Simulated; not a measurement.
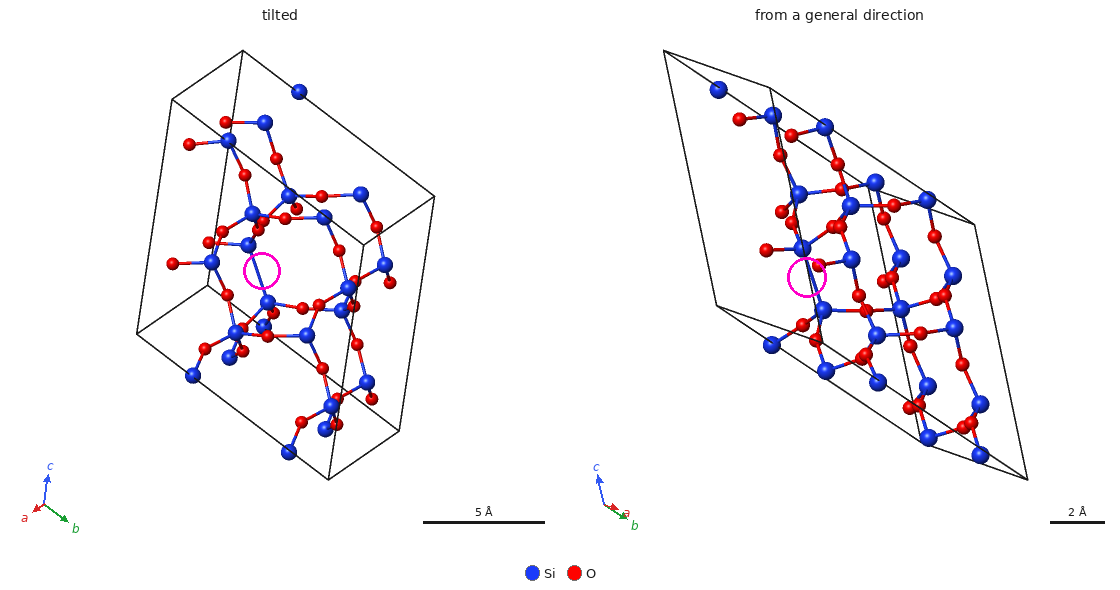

The image is a ball-and-stick drawing of a crystal, viewed slightly off an axis and from a general direction. The edges of the supercell are marked. The host is SiO2, in a cell of 48 sites, and the cell is neutral. A ring marks the defect's site.

What imperfection does the supercell contain?

An oxygen vacancy. Around the empty site lie two Si at about 1.4 Å.

The atoms were relaxed in the host's cell with DFT PBE, scalar-relativistic, plane waves, PAW.

Time and hardware: the PBE relaxation behind this (47 atoms in its input) took 1.8 min of wall time on 4 threads of Arm Neoverse V1, with a peak memory of 2.9 GiB. The machine was shared, and the program was a development build.
